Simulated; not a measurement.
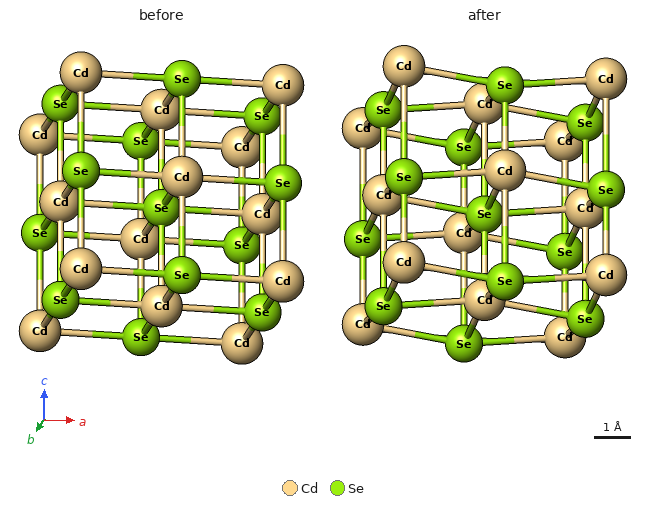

Left: a symmetric starting cell of CdSe. Right: the same structure after one change, at the same scale. A ball-and-stick model of the conventional cell (4 times the calculation's cell), seen from a free direction. Lengths and directions refer to the drawn axes.

Computed with an electronic-structure code, DFT PBEsol, scalar-relativistic, plane waves, PAW. Settings: plane-wave cutoff 420 eV; k-point mesh 12 × 12 × 12; occupations gaussian; smearing width 0.1 eV; no spin polarisation.

**Which change leads from the left to the right?**

Atoms are displaced by 0.19 Å: Cd 0.19 Å along +c, Se 0.19 Å along −c. No relaxation follows. The starting cell wasn't computed here and needn't be at equilibrium, so the pressure needn't be due to the change alone.

**How do the computed properties respond?**

Among the bonded contacts that change: Cd–Se 2.874 → 2.499 to 3.249 Å. The space group (tolerance 0.01 Å) goes from Fm-3m (No. 225) to I4mm (No. 107). The pressure is −0.6 GPa (not all of it need come from the change, since the unchanged cell can be under pressure at this level too). The principal stresses (compression positive) are 6.6 GPa along c and −4.2 GPa across it. The largest forces, 0.98 eV/Å, act on Cd and Se; on the Se atom it points along +c. The forces point straight back along the displacements (cosine −1.00).

Cost: the PBEsol single point behind this (2 atoms in its input) needed 30 s of wall time on one thread (processor not recorded). The program was a development build.
